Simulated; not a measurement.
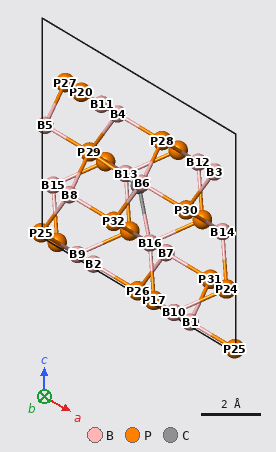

A defect cell of composition B$_{16}$P$_{16}$C, before the relaxation. Style: ball-and-stick. Shown: the cell of the calculation (origin shifted), along the b axis.

Case: C interstitial, charge +0, atoms relaxed.

Computed with DFT PBE, scalar-relativistic, plane waves, PAW.

Input file:
```yaml
crystal:
  lattice:
    - [-4.7996152734, 2.7710591701, -5.3056159553]
    - [4.7996152734, -2.7710591701, -5.3056159553]
    - [-3.1997435155, -5.5421183402, 5.3056159553]
  atoms:
    - { symbol: B, position: [0.1664771092, 0.8331437758, 0.5] }
    - { symbol: B, position: [0.6664771092, 0.3331437758, 0.5] }
    - { symbol: B, position: [0.2914771092, 0.4581437758, 0.25] }
    - { symbol: B, position: [0.7914771092, 0.9581437758, 0.25] }
    - { symbol: B, position: [0.4164771092, 0.0831437758, 0.0] }
    - { symbol: B, position: [0.9164771092, 0.5831437758, 0.0] }
    - { symbol: B, position: [0.0414771092, 0.2081437758, 0.75] }
    - { symbol: B, position: [0.5414771092, 0.7081437758, 0.75] }
    - { symbol: B, position: [0.5831437758, 0.9164771092, 0.5] }
    - { symbol: B, position: [0.0831437758, 0.4164771092, 0.5] }
    - { symbol: B, position: [0.7081437758, 0.5414771092, 0.25] }
    - { symbol: B, position: [0.2081437758, 0.0414771092, 0.25] }
    - { symbol: B, position: [0.8331437758, 0.1664771092, 0.0] }
    - { symbol: B, position: [0.3331437758, 0.6664771092, 1.0] }
    - { symbol: B, position: [0.4581437758, 0.2914771092, 0.75] }
    - { symbol: B, position: [0.9581437758, 0.7914771092, 0.75] }
    - { symbol: P, position: [0.9793562242, 0.6460228908, 0.5] }
    - { symbol: P, position: [0.4793562242, 0.1460228908, 0.5] }
    - { symbol: P, position: [0.1043562242, 0.2710228908, 0.25] }
    - { symbol: P, position: [0.6043562242, 0.7710228908, 0.25] }
    - { symbol: P, position: [0.2293562242, 0.8960228908, 0.0] }
    - { symbol: P, position: [0.7293562242, 0.3960228908, 0.0] }
    - { symbol: P, position: [0.8543562242, 0.0210228908, 0.75] }
    - { symbol: P, position: [0.3543562242, 0.5210228908, 0.75] }
    - { symbol: P, position: [0.3960228908, 0.7293562242, 0.5] }
    - { symbol: P, position: [0.8960228908, 0.2293562242, 0.5] }
    - { symbol: P, position: [0.5210228908, 0.3543562242, 0.25] }
    - { symbol: P, position: [0.0210228908, 0.8543562242, 0.25] }
    - { symbol: P, position: [0.6460228908, 0.9793562242, 0.0] }
    - { symbol: P, position: [0.1460228908, 0.4793562242, 1.0] }
    - { symbol: P, position: [0.2710228908, 0.1043562242, 0.75] }
    - { symbol: P, position: [0.7710228908, 0.6043562242, 0.75] }
    - { symbol: C, position: [0.901494634, 0.9069331934, -0.0191677012] }
basis:
  ecutwfc: 420
  xc_grid: 2
kpoints:
  mp_grid: { grid: [2, 2, 2], shift: [0.5, 0.5, 0.5] }
hamiltonian:
  xc: pbe
scf:
  occupations: { method: gaussian, width: 0.02 }
output:
  forces: true
  stress: false
  eigenvalues: true
  write_density: true
  write_potential: true
  elf: true
  volumetric_format: npy
relax:
  adjacent_minimum: "off"
  f_tol: 0.02
  max_steps: 60
```

Launched with:
```bash
dft run input.yaml --threads 4 --pin off --max-ram 8192MiB --backend cpu --events-out ev --progress --plain --runs-dir out
```

### What does the optimiser find from here?

C33 moves most: 1.03 Å roughly along [0 −1 −1]. By element the largest moves are C 1.03 Å, P 0.43 Å, B 0.40 Å. The cell doesn't change. Among the contacts that change: P19–C33 2.502 → 3.373 Å, B16–P32 1.986 → 2.805 Å, B13–C33 2.037 → 2.746 Å, P29–C33 2.114 → 2.783 Å. Near contacts open: P29–C33 (2.11 → 2.78 Å). Among the angles between lasting bonds that change: B16–C33–P32 58.8° → 127.3°, P17–B16–C33 172.0° → 127.9°, B2–P32–C33 168.2° → 124.2°. After 12 accepted moves (13 points after the start) the energy has fallen by 3.052 eV per cell of the calculation. The largest force component goes from 0.77 to 0.009 eV/Å. The line search rejected the trial step at point 9 of the run, counted from 0. Cost: 56 s on 4 threads of Intel(R) Xeon(R) Platinum 8488C (Sapphire Rapids) (shared host), peak memory 1.1 GiB.

After the run, drawn alike:

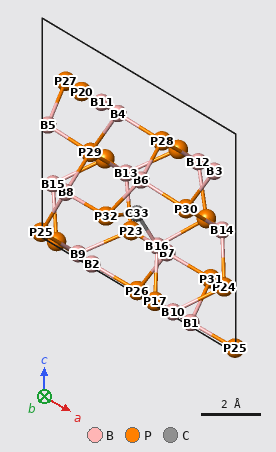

Limits of the set-up: the periodic images lie only 7.7 Å apart, so the values are limited by the cell's size.
